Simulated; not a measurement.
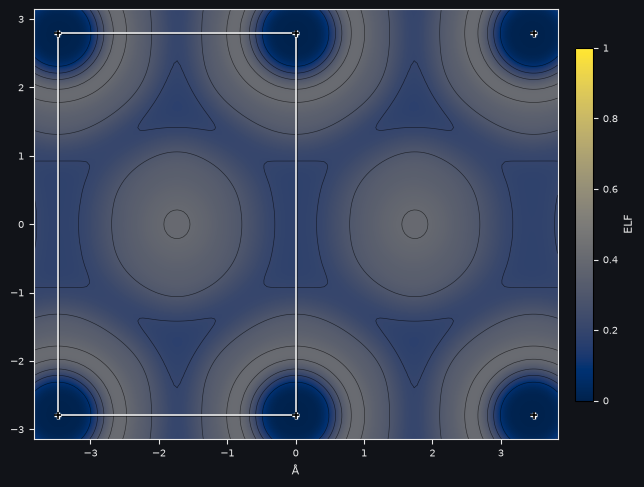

The ELF on a plane through atoms (crosses mark nuclei in the plane).

Theory: Kohn-Sham DFT of a periodic cell, PBEsol, built-in PAW.

Candidates:
A. Pb, a = 3.48 Å, b = 3.48 Å, c = 5.59 Å, α = 90.00°, β = 90.00°, γ = 120.00°. Space group P6₃/mmc.
B. Bi2Pd, a = 4.25 Å, b = 5.67 Å, c = 6.72 Å, α = 101.92°, β = 108.45°, γ = 90.00°. Space group P1; changed on purpose from its base cell (atoms moved at random by about 0.05 A); not relaxed (largest force 0.9 eV/Å).
C. TaAs, a = 3.44 Å, b = 3.44 Å, c = 11.74 Å, α = 90.00°, β = 90.00°, γ = 90.00°. Space group I4₁md; a cell that goes back to a database of computed crystals (as listed there, or changed since), not necessarily the ambient phase; computed pressure about −4 GPa in this cell.

**Which system is this?**

Candidate A: Pb on the (100) plane of the conventional cell, which holds Pb.

Wall-clock times: PBEsol single point (2 runs, 2 to 6 atoms), 3.1 to 68 s each on one thread of Intel Xeon at 2.3 GHz; PBEsol band structure (4 atoms), 47 s on 2 threads of Arm Neoverse V1. This isn't a like-for-like benchmark. The hosts were shared with other jobs. The program was a development build.
